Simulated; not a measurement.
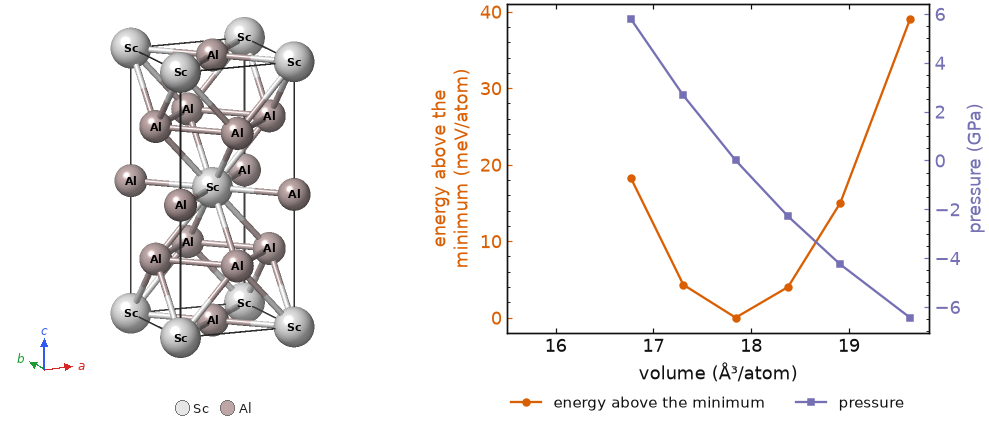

Plotted: energy above the minimum and pressure against volume for ScAl₃, space group I4/mmm (No. 139). The conventional cell is drawn beside the plot.

Cell as given: a = 5.247 Å, b = 5.247 Å, c = 5.247 Å, α = 134.91°, β = 134.91°, γ = 65.67°; 4 atoms.

Calculation: third-order Birch-Murnaghan fit to density functional energies at scaled volumes of the given relaxed cell, shape and atoms relaxed at each volume (as far as symmetry leaves them free); energies count from the fitted minimum; plane waves with PAW datasets, Γ-centred k mesh. Level: PBE, no spin polarisation.

wave cutoff 420 eV; k mesh 14×14×14; occupations Gaussian; smearing width 0.1 eV.

The points at volume 15.700 Å³/atom and 16.236 Å³/atom are left out of the plot. What values does the calculation give there?

```json
{"volume (Å³/atom)": "15.700", "energy above the minimum (meV/atom)": "81.6", "pressure (GPa)": "13.63"}
{"volume (Å³/atom)": "16.236", "energy above the minimum (meV/atom)": "43.4", "pressure (GPa)": "9.40"}
```

Wall time of the runs with 4 atoms in the input, where recorded: PBE fixed-volume relaxation (7 runs), 29 to 50 s each; PBE cell relaxation, 61 s. They ran on one thread of Arm Neoverse V1. The times give a sense of scale, and aren't a controlled comparison. The hosts were shared with other jobs. The program was a development build.
